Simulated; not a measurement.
**Geometry relaxation, with input and output: C₈HO (part 1 of 3)**

System: C₈HO (slab, 10 atoms in the cell).
Method: DFT PBE+D3(BJ), scalar-relativistic, plane waves, PAW, no spin polarisation.

The structure derives from a Materials Project entry. The input holds or restrains some coordinates. Forces given for the steps count only the free coordinates. It belongs to a series of runs on one base structure; here: OH put at a top C site.

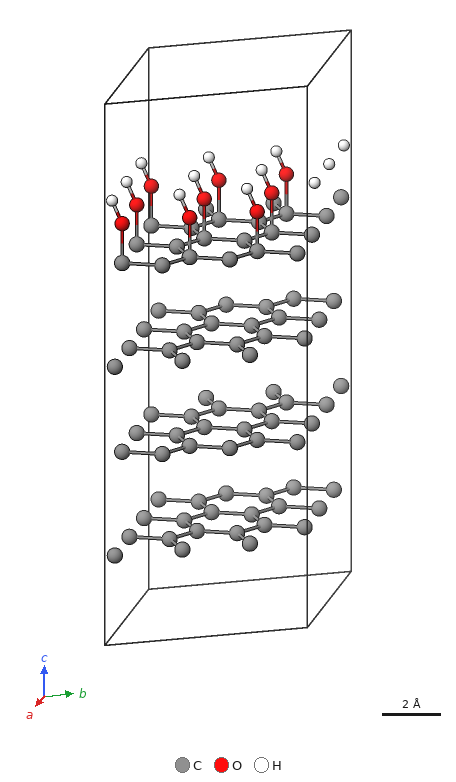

The structure as given in the input (ball-and-stick view of the 3 × 3 repeat of the cell, with the vacuum cut short, seen slightly off an axis). An atom can appear more than once, as a periodic image.

## The input
```yaml
crystal:
  lattice:
    - [2.4655379958, 0.0, 0.0]
    - [-1.2327689979, 2.1341461202, 0.0]
    - [0.0, 0.0, 30.0785170553]
  atoms:
    - { symbol: C, position: [0.0833101793, 0.1666203587, 0.2825937191] }
    - { symbol: C, position: [0.4166898206, 0.8333796413, 0.2825937191] }
    - { symbol: C, position: [0.5833101794, 0.1666203587, 0.3956156874] }
    - { symbol: C, position: [0.9166898206, 0.8333796413, 0.3956156874] }
    - { symbol: C, position: [0.0833101793, 0.1666203587, 0.5086349113] }
    - { symbol: C, position: [0.4166898206, 0.8333796413, 0.5086349113] }
    - { symbol: C, position: [0.5833101794, 0.1666203587, 0.6216568796] }
    - { symbol: C, position: [0.9166898206, 0.8333796413, 0.6216568796] }
    - { symbol: O, position: [0.5833101794, 0.1666203587, 0.6688666539] }
    - { symbol: H, position: [0.6186850268, 0.0249426924, 0.6981234154] }
basis:
  ecutwfc: 420
kpoints:
  mp_grid: { grid: [12, 12, 1] }
hamiltonian:
  xc: pbe
  dispersion: d3bj
scf:
  occupations: { method: gaussian, width: 0.1 }
output:
  forces: true
  eigenvalues: true
  write_density: true
  write_potential: true
  elf: true
  volumetric_format: npy
relax:
  adjacent_minimum: "off"
  f_tol: 0.03
  max_steps: 70
  constraints: [{ sites: [0, 1, 2, 3] }]
efield:
  axis: 3
  dipole_correction: true
  ramp_width: 0.04
```

Machine: 2 threads of AMD EPYC (Zen 5), 32 GiB of memory available, shared host.

Command:
```bash
dft run input.yaml --threads 2 --pin off --max-ram 5120MiB --backend cpu --events-out ev --progress --plain --runs-dir out
```

## Log
```
Engine: dft, x86_64-unknown-linux-gnu
Pseudopotentials: kind: paw
Pseudopotential: C, paw, valence charge 4, recommended cutoff 420 eV (normal), C.paw
Pseudopotential: O, paw, valence charge 6, recommended cutoff 420 eV (normal), O.paw
Pseudopotential: H, paw, valence charge 1, recommended cutoff 420 eV (normal), H.paw
Functional definition: PBE
  parameter kappa = 0.804
  parameter beta = 0.06672455060314922
  exchange = pbe_x(kappa = kappa, mu = beta*pi^2/3)
  correlation = pbe_c(beta = beta)
Crystal: 10 atoms, lattice volume = 158.268 Å³
Basis set: ecut = 420 eV, 2979 PW (Γ), exchange–correlation on 36×36×432 points (8 copies of the dense FFT grid, shifted against one another)
Bands: 30, of which v1, the nominal top of the filled ones, is band 20 counted from 1 (19 counted from 0)
Symmetry: 1 space group operations
Space group: P1 (ITA 1), of the structure as read, at distance tolerance 5.4e-5 Å
k-points: 74 of 144 (time reversal used)
Non-local potential: C, projectors of the file, l = 0: 2, l = 1: 2, l = 2: 1
Non-local potential: O, projectors of the file, l = 0: 2, l = 1: 2, l = 2: 1
Non-local potential: H, projectors of the file, l = 0: 2, l = 1: 1
PAW form: soft (Blöchl's): semilocal exchange-correlation on the pseudo side does not see the compensation charge
PAW one-centre angular grid: C, 110 points (default); XC on 64 Gauss nodes
PAW one-centre angular grid: O, 110 points (default); XC on 64 Gauss nodes
PAW one-centre angular grid: H, 110 points (default); XC on 64 Gauss nodes
Initial density: superposition of atomic densities (neutral atoms: chi_scale 0, normalization atom), corrected by the library's trained network
Initial wavefunctions: pseudopotential atomic-orbital guess
Functional: x = pbe(κ = 0.804, μ = 0.2195149727645171), c = pbe(β = 0.06672455060314922)
SCF iter   1: F=—  HF=-2585.801658 eV  |F-HF|=—  |Δ(HF+E_count)|=         —  Δρ=9.15e-3  dr2=1.75e-1  ethr=1.77e-3  p=0.052 e·Å  D=5.92e-2 V/Å  ΔV_dip=-1.78 eV  dr2_dipole=4.72e-2  V_vac-E_F(+/−)=2.45/4.23 eV  ⟨swp⟩=7.4  Hψ=11935  notcnv=0  defer=63
efield: sawtooth ramp at fractional position 0.9704 (placed from the atoms, in the widest stretch of the axis that holds none; the zero of the levels goes with the place), width 0.0400; the density the first Hamiltonian is built on has a dipole p = 0.052 e·Å; the dipole correction subtracts the counter field D = 5.92e-2 V/Å, which shifts the + side's vacuum level by -1.78 eV against the − side's; the planar-averaged density in the ramp window peaks in size at 1.8e-5 e/Å³
preconditioner: auto → LDOS  [metal: Δε(μ)=0.014 eV  Ē_g=15.488 eV  σ=0.100 eV  W_gap=0.08  n_scr=20 (ndim 8)  ℏωp=18.4 eV  f_vac=0.494  D(μ)=1.31/eV (n_scr^D=10)  β→1.0]
SCF iter   2: F=—  HF=-2585.805772 eV  |F-HF|=—  |Δ(HF+E_count)|=   4.11e-3  Δρ=3.62e-3  dr2=2.85e-1  ethr=4.50e-4  p=0.085 e·Å  D=9.67e-2 V/Å  ΔV_dip=-2.91 eV  dr2_dipole=2.02e-1  V_vac-E_F(+/−)=2.08/4.99 eV  ⟨swp⟩=2.6  Hψ=4874  notcnv=0  defer=287
SCF iter   3: F=—  HF=-2585.835664 eV  |F-HF|=—  |Δ(HF+E_count)|=   2.99e-2  Δρ=4.55e-3  dr2=1.11e0  ethr=4.50e-4  p=0.016 e·Å  D=1.86e-2 V/Å  ΔV_dip=-0.56 eV  dr2_dipole=6.61e-1  V_vac-E_F(+/−)=2.40/2.96 eV  ⟨swp⟩=2.8  Hψ=4278  notcnv=0  defer=329  recentre
SCF iter   4: F=—  HF=-2585.778277 eV  |F-HF|=—  |Δ(HF+E_count)|=   5.74e-2  Δρ=1.42e-3  dr2=1.11e-2  ethr=4.50e-4  p=0.060 e·Å  D=6.84e-2 V/Å  ΔV_dip=-2.06 eV  dr2_dipole=5.57e-3  V_vac-E_F(+/−)=2.29/4.35 eV  ⟨swp⟩=2.1  Hψ=3021  notcnv=0  defer=311
SCF iter   5: F=—  HF=-2585.779605 eV  |F-HF|=—  |Δ(HF+E_count)|=   1.33e-3  Δρ=9.87e-4  dr2=2.24e-2  ethr=2.85e-5  p=0.053 e·Å  D=6.04e-2 V/Å  ΔV_dip=-1.82 eV  dr2_dipole=1.22e-2  V_vac-E_F(+/−)=2.31/4.13 eV  ⟨swp⟩=1.8  Hψ=2988  notcnv=0  defer=331
SCF iter   6: F=—  HF=-2585.778135 eV  |F-HF|=—  |Δ(HF+E_count)|=   1.47e-3  Δρ=4.47e-4  dr2=2.04e-3  ethr=2.85e-5  p=0.057 e·Å  D=6.53e-2 V/Å  ΔV_dip=-1.96 eV  dr2_dipole=7.77e-4  V_vac-E_F(+/−)=2.30/4.26 eV  ⟨swp⟩=1.0  Hψ=1846  notcnv=0  defer=331
SCF iter   7: F=—  HF=-2585.778055 eV  |F-HF|=—  |Δ(HF+E_count)|=   7.98e-5  Δρ=2.03e-4  dr2=3.19e-4  ethr=5.24e-6  p=0.058 e·Å  D=6.67e-2 V/Å  ΔV_dip=-2.01 eV  dr2_dipole=1.21e-4  V_vac-E_F(+/−)=2.28/4.29 eV  ⟨swp⟩=1.9  Hψ=2132  notcnv=0  defer=331
SCF iter   8: F=—  HF=-2585.778030 eV  |F-HF|=—  |Δ(HF+E_count)|=   2.54e-5  Δρ=8.68e-5  dr2=1.04e-4  ethr=8.17e-7  p=0.059 e·Å  D=6.71e-2 V/Å  ΔV_dip=-2.02 eV  dr2_dipole=6.97e-5  V_vac-E_F(+/−)=2.28/4.30 eV  ⟨swp⟩=2.0  Hψ=2295  notcnv=0  defer=332
SCF iter   9: F=-2585.778018 eV  HF=-2585.778025 eV  |F-HF|=6.70e-6  |Δ(HF+E_count)|=   4.81e-6  Δρ=3.11e-5  dr2=5.19e-6  ethr=5.77e-8  p=0.058 e·Å  D=6.68e-2 V/Å  ΔV_dip=-2.01 eV  dr2_dipole=2.66e-6  V_vac-E_F(+/−)=2.28/4.29 eV  ⟨swp⟩=21.0  Hψ=22649  notcnv=0
SCF 1 converged in 9 iterations: F = -2585.778018 eV  dr2 = 5.19e-6
  greatest PAW one-centre occupation: 0.874 electrons in one spin orbital (limit 2), on the O atom at site 8 (counted from 0), in its partial waves of l = 0
relax step   1: F+E_penalty+E_count = -2585.77801805 eV  Δ(F+E_penalty+E_count) = +0.000e0 eV  max|allowed force component| = 8.241e0 eV/Å  Δτ_max = 0.0000 Å  (9 SCF iters, dr2 threshold 2.25e-5 eV, accepted)
Initial density: handed on by an earlier stage of this run
Initial wavefunctions: those handed on with the density
iter 1 solved again at ethr=2.34e-3 eV; its pass at ethr=3.10e-3 eV (dr2=9.11e-1 eV) is discarded
SCF iter   1: F=—  HF=-2587.335890 eV  |F-HF|=—  |Δ(HF+E_count)|=         —  Δρ=1.92e-2  dr2=9.02e-1  ethr=2.34e-3  p=0.058 e·Å  D=6.68e-2 V/Å  ΔV_dip=-2.01 eV  dr2_dipole=3.63e-1  V_vac-E_F(+/−)=3.04/5.05 eV  ⟨swp⟩=1.0  Hψ=10130  notcnv=0  defer=188
efield: sawtooth ramp at fractional position 0.9704 (handed on by an earlier solve), width 0.0400; the density the first Hamiltonian is built on has a dipole p = 0.058 e·Å; the dipole correction subtracts the counter field D = 6.68e-2 V/Å, which shifts the + side's vacuum level by -2.01 eV against the − side's; the planar-averaged density in the ramp window peaks in size at 3.1e-6 e/Å³
preconditioner: auto → LDOS  [metal: Δε(μ)=0.004 eV  Ē_g=15.276 eV  σ=0.100 eV  W_gap=0.02  n_scr=20 (ndim 8)  ℏωp=18.4 eV  f_vac=0.489  D(μ)=2.12/eV (n_scr^D=14)  β→1.0]
SCF iter   2: F=—  HF=-2588.221559 eV  |F-HF|=—  |Δ(HF+E_count)|=   8.86e-1  Δρ=4.52e-2  dr2=8.76e1  ethr=2.31e-3  p=-0.059 e·Å  D=-6.73e-2 V/Å  ΔV_dip=2.02 eV  dr2_dipole=5.74e1  V_vac-E_F(+/−)=3.39/1.36 eV  ⟨swp⟩=3.6  Hψ=4510  notcnv=0  defer=248  recentre
SCF iter   3: F=—  HF=-2587.292781 eV  |F-HF|=—  |Δ(HF+E_count)|=   9.29e-1  Δρ=1.53e-2  dr2=7.75e-1  ethr=2.31e-3  p=0.056 e·Å  D=6.38e-2 V/Å  ΔV_dip=-1.92 eV  dr2_dipole=3.42e-1  V_vac-E_F(+/−)=3.02/4.94 eV  ⟨swp⟩=2.6  Hψ=3775  notcnv=0  defer=284
SCF iter   4: F=—  HF=-2587.264448 eV  |F-HF|=—  |Δ(HF+E_count)|=   2.83e-2  Δρ=1.21e-2  dr2=5.23e-1  ethr=1.99e-3  p=0.059 e·Å  D=6.73e-2 V/Å  ΔV_dip=-2.02 eV  dr2_dipole=2.62e-1  V_vac-E_F(+/−)=2.97/4.99 eV  ⟨swp⟩=1.0  Hψ=2816  notcnv=0  defer=288
SCF iter   5: F=—  HF=-2587.212329 eV  |F-HF|=—  |Δ(HF+E_count)|=   5.21e-2  Δρ=2.37e-3  dr2=9.26e-2  ethr=1.34e-3  p=0.053 e·Å  D=6.08e-2 V/Å  ΔV_dip=-1.83 eV  dr2_dipole=6.28e-2  V_vac-E_F(+/−)=2.82/4.65 eV  ⟨swp⟩=2.1  Hψ=2548  notcnv=0  defer=320
SCF iter   6: F=—  HF=-2587.206345 eV  |F-HF|=—  |Δ(HF+E_count)|=   5.98e-3  Δρ=1.23e-3  dr2=6.12e-3  ethr=2.37e-4  p=0.044 e·Å  D=5.01e-2 V/Å  ΔV_dip=-1.51 eV  dr2_dipole=1.27e-3  V_vac-E_F(+/−)=2.76/4.26 eV  ⟨swp⟩=1.6  Hψ=2676  notcnv=0  defer=339
SCF iter   7: F=—  HF=-2587.205876 eV  |F-HF|=—  |Δ(HF+E_count)|=   4.69e-4  Δρ=5.24e-4  dr2=3.06e-3  ethr=1.57e-5  p=0.044 e·Å  D=5.05e-2 V/Å  ΔV_dip=-1.52 eV  dr2_dipole=1.38e-3  V_vac-E_F(+/−)=2.74/4.26 eV  ⟨swp⟩=2.3  Hψ=2966  notcnv=0  defer=342
SCF iter   8: F=—  HF=-2587.205911 eV  |F-HF|=—  |Δ(HF+E_count)|=   3.54e-5  Δρ=3.23e-4  dr2=1.86e-3  ethr=7.86e-6  p=0.045 e·Å  D=5.11e-2 V/Å  ΔV_dip=-1.54 eV  dr2_dipole=9.23e-4  V_vac-E_F(+/−)=2.73/4.26 eV  ⟨swp⟩=1.4  Hψ=1981  notcnv=0  defer=342
SCF iter   9: F=—  HF=-2587.205888 eV  |F-HF|=—  |Δ(HF+E_count)|=   2.37e-5  Δρ=1.74e-4  dr2=1.16e-3  ethr=4.77e-6  p=0.045 e·Å  D=5.13e-2 V/Å  ΔV_dip=-1.54 eV  dr2_dipole=6.42e-4  V_vac-E_F(+/−)=2.72/4.26 eV  ⟨swp⟩=1.2  Hψ=1913  notcnv=0  defer=343
SCF iter  10: F=—  HF=-2587.205851 eV  |F-HF|=—  |Δ(HF+E_count)|=   3.62e-5  Δρ=1.19e-4  dr2=3.89e-5  ethr=2.56e-7  p=0.046 e·Å  D=5.21e-2 V/Å  ΔV_dip=-1.57 eV  dr2_dipole=1.30e-5  V_vac-E_F(+/−)=2.72/4.29 eV  ⟨swp⟩=22.0  Hψ=23876  notcnv=0
SCF iter  11: F=-2587.205819 eV  HF=-2587.205847 eV  |F-HF|=2.83e-5  |Δ(HF+E_count)|=   4.34e-6  Δρ=4.76e-5  dr2=1.89e-5  ethr=9.97e-8  p=0.046 e·Å  D=5.21e-2 V/Å  ΔV_dip=-1.57 eV  dr2_dipole=1.16e-5  V_vac-E_F(+/−)=2.72/4.29 eV  ⟨swp⟩=14.6  Hψ=19122  notcnv=0
SCF 2 converged in 11 iterations: F = -2587.205819 eV  dr2 = 1.89e-5
  Residual-converged pass: ⟨swp⟩=1.0  Hψ=2517  notcnv=0  max |occ|·‖R‖ = 7.1e-9 eV (tolerance 1.0e-8 eV)  dr2=1.89e-5  dr2_onsite=1.04e-7  max |Δocc| = 7.7e-11
  greatest PAW one-centre occupation: 0.870 electrons in one spin orbital (limit 2), on the O atom at site 8 (counted from 0), in its partial waves of l = 0
relax step   2: F+E_penalty+E_count = -2587.20581879 eV  Δ(F+E_penalty+E_count) = -1.428e0 eV  max|allowed force component| = 4.739e0 eV/Å  Δτ_max = 0.1359 Å  (11 SCF iters, dr2 threshold 1.00e-4 eV, accepted)
[... from here on the SCF iterations and repeated set-up lines of each step are left out, up to the last step ...]
SCF 3 converged in 8 iterations: F = -2588.194016 eV  dr2 = 1.12e-5
relax step   3: F+E_penalty+E_count = -2588.19401569 eV  Δ(F+E_penalty+E_count) = -9.882e-1 eV  max|allowed force component| = 2.703e0 eV/Å  Δτ_max = 0.1949 Å  (8 SCF iters, dr2 threshold 1.00e-4 eV, accepted)
SCF 4 converged in 7 iterations: F = -2588.503227 eV  dr2 = 4.25e-5
relax step   4: F+E_penalty+E_count = -2588.50322674 eV  Δ(F+E_penalty+E_count) = -3.092e-1 eV  max|allowed force component| = 1.590e0 eV/Å  Δτ_max = 0.1932 Å  (7 SCF iters, dr2 threshold 1.00e-4 eV, accepted)
SCF 5 converged in 8 iterations: F = -2588.664587 eV  dr2 = 1.36e-5
relax step   5: F+E_penalty+E_count = -2588.66458724 eV  Δ(F+E_penalty+E_count) = -1.614e-1 eV  max|allowed force component| = 7.725e-1 eV/Å  Δτ_max = 0.1567 Å  (8 SCF iters, dr2 threshold 1.00e-4 eV, accepted)
SCF 6 converged in 7 iterations: F = -2588.694294 eV  dr2 = 9.30e-6
relax step   6: F+E_penalty+E_count = -2588.69429408 eV  Δ(F+E_penalty+E_count) = -2.971e-2 eV  max|allowed force component| = 3.271e-1 eV/Å  Δτ_max = 0.0982 Å  (7 SCF iters, dr2 threshold 1.00e-4 eV, accepted)
SCF 7 converged in 7 iterations: F = -2588.714373 eV  dr2 = 9.60e-6
relax step   7: F+E_penalty+E_count = -2588.71437265 eV  Δ(F+E_penalty+E_count) = -2.008e-2 eV  max|allowed force component| = 4.566e-1 eV/Å  Δτ_max = 0.0435 Å  (7 SCF iters, dr2 threshold 1.92e-5 eV, accepted)
SCF 8 converged in 7 iterations: F = -2588.745868 eV  dr2 = 1.55e-5
relax step   8: F+E_penalty+E_count = -2588.74586764 eV  Δ(F+E_penalty+E_count) = -3.149e-2 eV  max|allowed force component| = 6.773e-1 eV/Å  Δτ_max = 0.0911 Å  (7 SCF iters, dr2 threshold 3.74e-5 eV, accepted)
SCF 9 converged in 8 iterations: F = -2588.806119 eV  dr2 = 8.79e-6
relax step   9: F+E_penalty+E_count = -2588.80611914 eV  Δ(F+E_penalty+E_count) = -6.025e-2 eV  max|allowed force component| = 7.744e-1 eV/Å  Δτ_max = 0.1242 Å  (8 SCF iters, dr2 threshold 1.00e-4 eV, accepted)
SCF 10 converged in 8 iterations: F = -2588.884595 eV  dr2 = 1.24e-5
relax step  10: F+E_penalty+E_count = -2588.88459468 eV  Δ(F+E_penalty+E_count) = -7.848e-2 eV  max|allowed force component| = 5.499e-1 eV/Å  Δτ_max = 0.1630 Å  (8 SCF iters, dr2 threshold 1.00e-4 eV, accepted)
SCF 11 converged in 6 iterations: F = -2589.032789 eV  dr2 = 6.48e-6
relax step  11: F+E_penalty+E_count = -2589.03278940 eV  Δ(F+E_penalty+E_count) = -1.482e-1 eV  max|allowed force component| = 1.075e0 eV/Å  Δτ_max = 0.1935 Å  (6 SCF iters, dr2 threshold 1.00e-4 eV, accepted)
SCF 12 converged in 8 iterations: F = -2589.133826 eV  dr2 = 4.57e-6
relax step  12: F+E_penalty+E_count = -2589.13382564 eV  Δ(F+E_penalty+E_count) = -1.010e-1 eV  max|allowed force component| = 4.149e-1 eV/Å  Δτ_max = 0.1945 Å  (8 SCF iters, dr2 threshold 1.00e-4 eV, accepted)
SCF 13 converged in 7 iterations: F = -2589.189066 eV  dr2 = 1.19e-5
relax step  13: F+E_penalty+E_count = -2589.18906644 eV  Δ(F+E_penalty+E_count) = -5.524e-2 eV  max|allowed force component| = 3.647e-1 eV/Å  Δτ_max = 0.1909 Å  (7 SCF iters, dr2 threshold 2.56e-5 eV, accepted)
SCF 14 converged in 6 iterations: F = -2589.210567 eV  dr2 = 1.47e-5
relax step  14: F+E_penalty+E_count = -2589.21056742 eV  Δ(F+E_penalty+E_count) = -2.150e-2 eV  max|allowed force component| = 1.065e-1 eV/Å  Δτ_max = 0.2000 Å  (6 SCF iters, dr2 threshold 1.98e-5 eV, accepted)
SCF 15 converged in 10 iterations: F = -2589.216527 eV  dr2 = 3.22e-9
relax step  15: F+E_penalty+E_count = -2589.21652741 eV  Δ(F+E_penalty+E_count) = -5.960e-3 eV  max|allowed force component| = 2.115e-1 eV/Å  Δτ_max = 0.1310 Å  (10 SCF iters, dr2 threshold 9.67e-7 eV, accepted)
SCF 16 converged in 10 iterations: F = -2589.221743 eV  dr2 = 2.17e-9
relax step  16: F+E_penalty+E_count = -2589.22174285 eV  Δ(F+E_penalty+E_count) = -5.215e-3 eV  max|allowed force component| = 1.835e-1 eV/Å  Δτ_max = 0.1950 Å  (10 SCF iters, dr2 threshold 3.82e-6 eV, accepted)
SCF 17 converged in 6 iterations: F = -2589.220102 eV  dr2 = 4.30e-6
relax step  17: F+E_penalty+E_count = -2589.22010219 eV  Δ(F+E_penalty+E_count) = +1.641e-3 eV  max|allowed force component| = 3.464e-1 eV/Å  Δτ_max = 0.1532 Å  (6 SCF iters, dr2 threshold 2.53e-5 eV, rejected (line search))
SCF 18 converged in 11 iterations: F = -2589.226175 eV  dr2 = 5.51e-10
relax step  18: F+E_penalty+E_count = -2589.22617477 eV  Δ(F+E_penalty+E_count) = -4.432e-3 eV  max|allowed force component| = 1.249e-1 eV/Å  Δτ_max = 0.0757 Å  (11 SCF iters, accepted)
SCF 19 converged in 8 iterations: F = -2589.230164 eV  dr2 = 4.43e-8
relax step  19: F+E_penalty+E_count = -2589.23016365 eV  Δ(F+E_penalty+E_count) = -3.989e-3 eV  max|allowed force component| = 1.186e-1 eV/Å  Δτ_max = 0.0958 Å  (8 SCF iters, dr2 threshold 7.23e-6 eV, accepted)
SCF 20 converged in 8 iterations: F = -2589.232354 eV  dr2 = 5.41e-8
relax step  20: F+E_penalty+E_count = -2589.23235450 eV  Δ(F+E_penalty+E_count) = -2.191e-3 eV  max|allowed force component| = 1.858e-1 eV/Å  Δτ_max = 0.0765 Å  (8 SCF iters, dr2 threshold 6.51e-6 eV, accepted)
SCF 21 converged in 5 iterations: F = -2589.235647 eV  dr2 = 2.94e-6
relax step  21: F+E_penalty+E_count = -2589.23564738 eV  Δ(F+E_penalty+E_count) = -3.293e-3 eV  max|allowed force component| = 1.054e-1 eV/Å  Δτ_max = 0.0785 Å  (5 SCF iters, dr2 threshold 3.11e-5 eV, accepted)
SCF 22 converged in 9 iterations: F = -2589.237728 eV  dr2 = 8.71e-9
relax step  22: F+E_penalty+E_count = -2589.23772764 eV  Δ(F+E_penalty+E_count) = -2.080e-3 eV  max|allowed force component| = 5.864e-2 eV/Å  Δτ_max = 0.1290 Å  (9 SCF iters, dr2 threshold 3.57e-6 eV, accepted)
SCF 23 converged in 8 iterations: F = -2589.238098 eV  dr2 = 6.63e-9
relax step  23: F+E_penalty+E_count = -2589.23809816 eV  Δ(F+E_penalty+E_count) = -3.705e-4 eV  max|allowed force component| = 4.248e-2 eV/Å  Δτ_max = 0.0275 Å  (8 SCF iters, dr2 threshold 1.06e-6 eV, accepted)
SCF 24 converged in 7 iterations: F = -2589.238495 eV  dr2 = 9.57e-8
relax step  24: F+E_penalty+E_count = -2589.23849519 eV  Δ(F+E_penalty+E_count) = -3.970e-4 eV  max|allowed force component| = 1.735e-2 eV/Å  Δτ_max = 0.0381 Å  (7 SCF iters, accepted)
SCF 25 converged in 10 iterations: F = -2589.238698 eV  dr2 = 5.02e-10
relax step  25: F+E_penalty+E_count = -2589.23869783 eV  Δ(F+E_penalty+E_count) = -2.026e-4 eV  max|allowed force component| = 2.343e-2 eV/Å  Δτ_max = 0.0640 Å  (10 SCF iters, accepted)
SCF 26 converged in 9 iterations: F = -2589.238812 eV  dr2 = 4.03e-10
relax step  26: F+E_penalty+E_count = -2589.23881202 eV  Δ(F+E_penalty+E_count) = -1.142e-4 eV  max|allowed force component| = 1.435e-2 eV/Å  Δτ_max = 0.0301 Å  (9 SCF iters, accepted)
```

The PBE+D3(BJ) relaxation behind this (10 atoms in its input) took 2.9 min on 2 threads of AMD EPYC 9R45 (Zen 5). The machine was shared, so the time is rough. The program was a development build.
